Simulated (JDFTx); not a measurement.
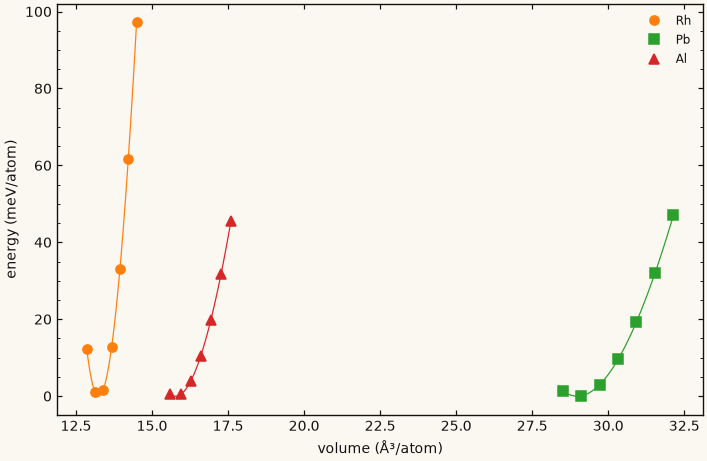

Caption: Energy against volume, with one curve for each element, for Al, Pb and Rh (all in space group Fm-3m (No. 225)).

Settings that differ: Rh: density cutoff 4790 eV, wave cutoff 1200 eV, k mesh 12×12×12; Pb: density cutoff 3050 eV, wave cutoff 762 eV, k mesh 9×9×9; Al: density cutoff 2390 eV, wave cutoff 599 eV, k mesh 11×11×11.

The fitted equilibrium volumes, smallest first, are Rh 13.245, Al 15.775, Pb 28.985 Å³/atom. The fitted bulk moduli, smallest first, are Pb 54.6, Al 85.2, Rh 318.9 GPa.

Method: plane-wave DFT, no spin polarisation; energies at scaled volumes of the given cell, shape and fractions fixed, counted from the fit's minimum, third-order Birch-Murnaghan fit (JDFTx 1.7.0 (patched build)). Level: LDA.

| setting | value |
| --- | --- |
| occupations | Fermi–Dirac |
| smearing width | 0.05 eV |
| potentials | PseudoDojo SR LDA 0.4.1 standard |

Caveats: spin-orbit coupling left out, heavy elements (Pb).
